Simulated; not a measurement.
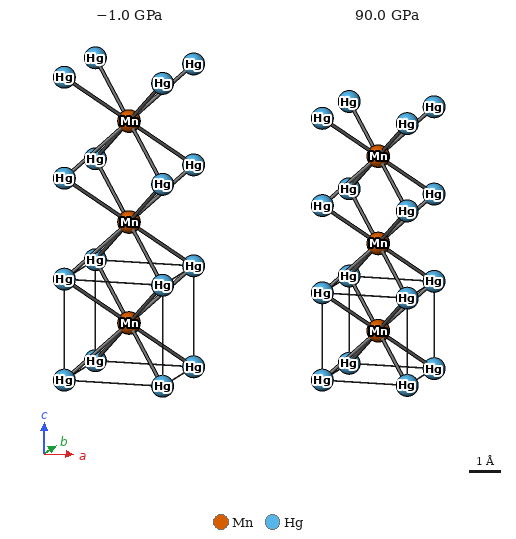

Solid MnHg (set up in Pm-3m), relaxed (cell and atoms) at several target pressures. The picture shows the first and the last member. Style: ball-and-stick. Shown: the cell of the calculation, repeated 1 × 1 × 3 with one cell outlined, slightly off an axis.

Computed with an electronic-structure code: DFT PBE, scalar-relativistic, plane waves, PAW. Settings: plane-wave cutoff 420 eV; k-point mesh 12 × 12 × 12 at −1.0 to 12.0, 14 × 14 × 14 at 25.0 to 90.0 GPa; occupations gaussian; smearing width 0.1 eV; collinear spin; cell and atoms relaxed; force threshold 0.008 eV/Å.

```csv
pressure (GPa),volume (Å³/atom),a (Å)
−1.0,18.608,3.339
0.0,18.368,3.324
1.0,18.140,3.310
4.0,17.427,3.266
12.0,16.268,3.192
25.0,14.895,3.100
50.0,?,?
90.0,12.019,2.886
```

One row is withheld. What does the calculation give there?

Murnaghan's form V = V₀(1 + B′P/B₀)^(−1/B′), with V₀ = 18.368 Å³ from the row at zero pressure, fits the other rows with B₀ = 73.2 GPa and B′ = 4.37 (largest miss 0.063 Å³). At 50.0 GPa it gives 18.368 × (1 + 4.37 × 50.0/73.2)^(−1/4.37) = 13.386 Å³ per atom. The calculation gives 13.361 Å³/atom (a = 2.990 Å). The estimate is 0.025 Å³/atom too high. From the first member to the last: Hg–Mn 2.891 → 2.499 Å.

The whole series:

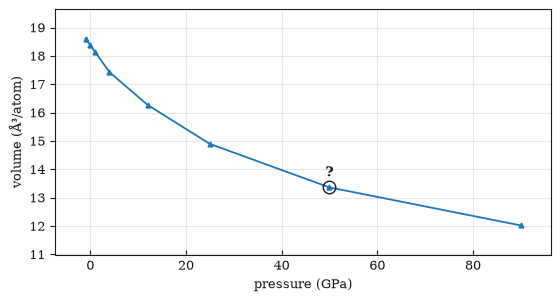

The cells carry a magnetic moment (3.9 to 2.4 μB per cell in all, first to last member); only the order that this cell allows was tried.

Each member starts from this one structure; whether another phase lies lower wasn't checked.

Cost: 8 of the runs behind this (inputs of 2 atoms) needed 34 to 75 s of wall time each (median 41 s), on one thread of Arm Neoverse V1 or Intel Xeon at 2.5 GHz (Skylake/Cascade Lake). For example: PBE cell relaxation, 75 s. Launch command: `dft run input.yaml --threads 1 --pin off --max-ram 2560MiB --backend cpu --events-out ev --progress --plain --runs-dir out`. The hosts were shared, and the program was a development build.
